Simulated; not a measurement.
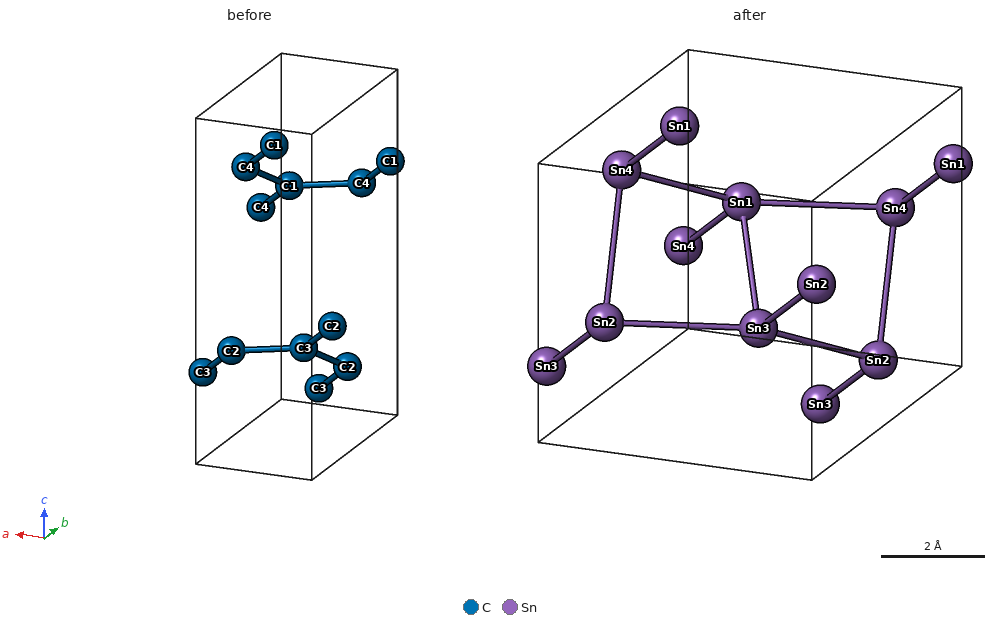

Left: solid C. Right: the same structure after one change, at the same scale. The picture is a ball-and-stick view of the conventional cell (2 times the calculation's cell), seen from a free direction. Lengths and directions refer to the drawn axes.

The calculation used an electronic-structure code, DFT r2SCAN, scalar-relativistic, plane waves, PAW. (plane-wave cutoff 500 eV; occupations gaussian; smearing width 0.1 eV; no spin polarisation) The k-mesh is chosen for each cell (18×18×6, 10×10×8).

> What distinguishes the right structure from the left one?

Every carbon atom is replaced by tin, which gives Sn. Cell and atoms are relaxed again (to zero pressure within 0.1 GPa, forces under 0.01 eV/Å).

> And its effect?

The volume per atom goes from 9.29 to 30.93 Å³. It is metallic before and after. Cell: a 2.456 → 5.791 Å (+135.8 %), b 4.253 → 7.447 Å (+75.1 %), c 7.116 → 5.737 Å (−19.4 %). Volume +232.9 %. The space group stays Fmmm (No. 69).

Limits of the set-up: without a dispersion correction the spacing of layers or molecules that only dispersion holds together is unreliable.

Time and hardware: of two of the runs behind this (r2SCAN cell relaxation; inputs of 4 atoms), the shorter took 4 min of wall time and the longer 4.6 min, on one thread of AMD EPYC (Zen 3) or Arm Neoverse V2. The hosts were shared, and the program was a development build.
